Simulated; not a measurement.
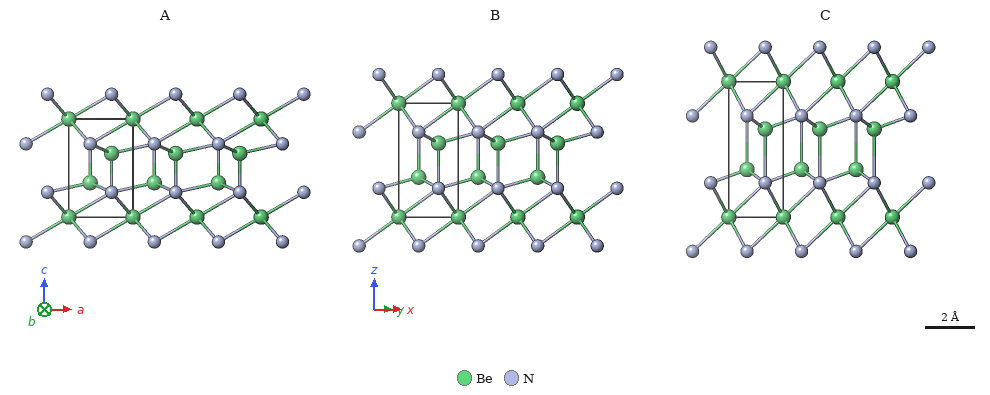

Energy scan for solid Be$_{3}$N$_{2}$ (P-3m1), in which the ratio of the cell's length along z to its lengths across, counted as 1 for the reference, is changed at fixed volume (a c/a path), with the atoms kept at their fractional coordinates. x, y and z are the Cartesian axes of the input. A ball-and-stick model of the cell of the calculation, repeated 3 × 2 × 1 with one cell outlined, seen along the b axis.

These are results of an electronic-structure code, DFT PBE+D3(BJ), scalar-relativistic, plane waves, PAW, not measurements. (plane-wave cutoff 420 eV; k-point mesh 12 × 12 × 6; occupations gaussian; smearing width 0.05 eV; no spin polarisation). Energies (free energies at the smearing named) are counted from the cell as listed in its source, which wasn't relaxed.

Order these geometries by energy, lowest first.

Lowest first: B (the relative ratio 1.00, 0 meV/atom), A (the relative ratio 0.80, 257 meV/atom), C (the relative ratio 1.30, 406 meV/atom). Over the whole scan: of the computed points the lowest is at the relative ratio 1.00, 0 meV/atom. At the ends of the scan the energy is 257 meV/atom (0.80) and 406 meV/atom (1.30). The unrelaxed reference is under a pressure of −7.5 GPa. The distortion keeps the space group P-3m1. At the relative ratio 1.30 the cell of the drawing goes a 2.818 → 2.582 Å, b 2.818 → 2.582 Å, c 4.667 → 5.559 Å.

Time and hardware: 9 of the runs behind this (PBE+D3(BJ) single point; inputs of 5 atoms) took 1.6 to 2.6 s of wall time each (median 1.9 s), on one thread (processor not recorded). Launch command: `dft run input.yaml --threads 1 --pin off --max-ram 1228MiB --backend cpu --events-out ev --progress --plain --runs-dir out`. The program was a development build.
